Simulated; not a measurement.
```cif
data_structure
_symmetry_space_group_name_H-M 'P 1'
_symmetry_Int_Tables_number 1
_cell_length_a 4.0101
_cell_length_b 4.0101
_cell_length_c 6.4632
_cell_angle_alpha 90.000
_cell_angle_beta 90.000
_cell_angle_gamma 120.000
_cell_volume 90.01
loop_
_atom_site_label
_atom_site_type_symbol
_atom_site_fract_x
_atom_site_fract_y
_atom_site_fract_z
_atom_site_occupancy
Mn1 Mn 0.33333 0.66667 0.00302 1
Mn2 Mn 0.66667 0.33333 0.50302 1
S1 S 0.33333 0.66667 0.38198 1
S2 S 0.66667 0.33333 0.88198 1
```

Space group P6₃mc; the SCF solution may not be the lowest one; the program warned that another magnetic order may lie lower; spin-polarised.

Computed with an electronic-structure code, DFT r2SCAN, scalar-relativistic, plane waves, PAW.

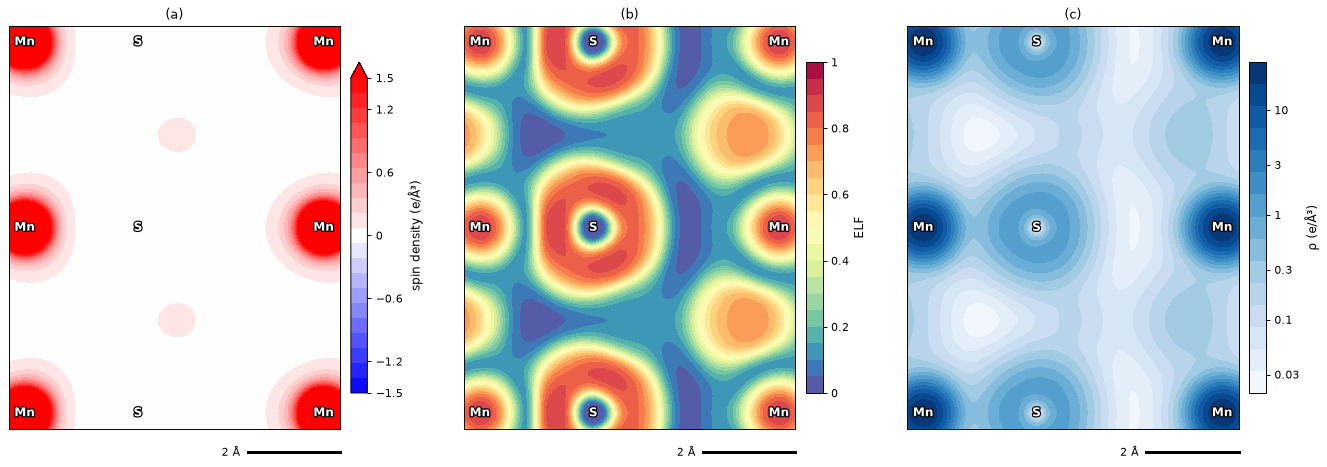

MnS. (a) magnetisation density (up minus down); (b) electron localisation function; (c) valence electron density on the (11̄0) plane of the conventional cell.

Core electrons are frozen (PAW), and the valence fields are smoothed inside the atomic spheres.

Question: Interpret the plot.

Answer:
- Atoms in the plane: Mn and S.
- Mn–S (2.45 Å): ρ at the midpoint is about 0.43 e/Å³; the ELF peaks at about 0.90 in the valence shell of S, 0.9 Å from its nucleus, and is about 0.50 at the midpoint.
- Between the atoms the lowest density in this plane is 0.02 e/Å³.
- The features right at Mn lie inside the PAW spheres, where the map follows smoothed inner orbitals and isn't to be read closely.
- The largest spin moments sit on Mn: +4.3 μB (×2) in one cell of 4 atoms, with smaller moments on S (up to +0.11 μB): parallel main moments (a ferromagnetic arrangement) in this solution. The cell of the calculation (4 atoms) carries 10.0 μB of net spin moment.

Time and hardware: a run of the r2SCAN cell relaxation behind this (4 atoms in its input) took 12 min of wall time on one thread of Intel Xeon at 2.5 GHz (Skylake/Cascade Lake), with a peak memory of 0.75 GiB. Launch command: `dft run input.yaml --threads 1 --pin off --max-ram 2560MiB --backend cpu --events-out ev --progress --plain --runs-dir out`. The host was shared, and the program was a development build.
